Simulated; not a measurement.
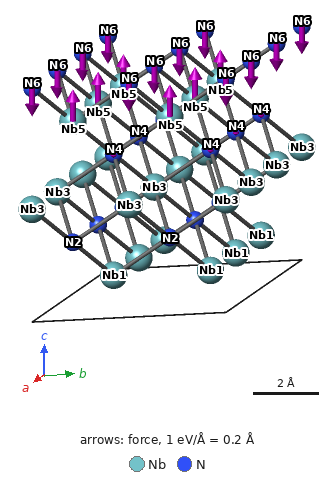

Starting geometry of a slab of composition NbN (cut from the Fm-3m phase) with the computed forces as purple arrows. Style: ball-and-stick. Shown: the 3 × 2 repeat of the cell, outlined in the plane, without the vacuum, slightly off an axis.

Case: clean slab, lower half held. The slab is the (1 1 1) face of NbN. 3 atoms are held fixed.

Level of theory: DFT PBEsol, scalar-relativistic, plane waves, PAW. (plane-wave cutoff 420 eV; k-point mesh 9 × 9 × 1; occupations gaussian; smearing width 0.1 eV; no spin polarisation; dipole correction; atoms relaxed in a fixed cell; force threshold 0.03 eV/Å; at most 70 steps)

> Is this structure relaxed? If not, where do the atoms go?

It isn't relaxed: the largest force vector, on Nb5, is 5.02 eV/Å. The atoms end up moving mostly along the starting forces (cosine between the two patterns 0.91). Over 4 geometry steps the energy falls by 0.910 eV per cell of the calculation. Largest force component left free by the constraints: 5 eV/Å at the start, 0.013 eV/Å at the end. The atom that moves furthest is N6 (0.25 Å along the normal (−c)). Largest moves by element: N 0.25 Å, Nb 0.11 Å. The cell stays as it was. Among the contacts that change: Nb5–N6 2.190 → 2.001 Å, Nb3–Nb5 3.097 → 3.190 Å, N4–Nb5 2.190 → 2.268 Å, Nb3–N4 2.190 → 2.180 Å. Bond angles that change, for instance: Nb5–N6–Nb5 90.0° → 101.4°, N6–Nb5–N6 90.0° → 101.4°, N4–Nb5–N6 180.0° → 168.7°. The run took 17 s on 2 threads of Arm Neoverse V2 (shared host), peak memory 0.43 GiB.
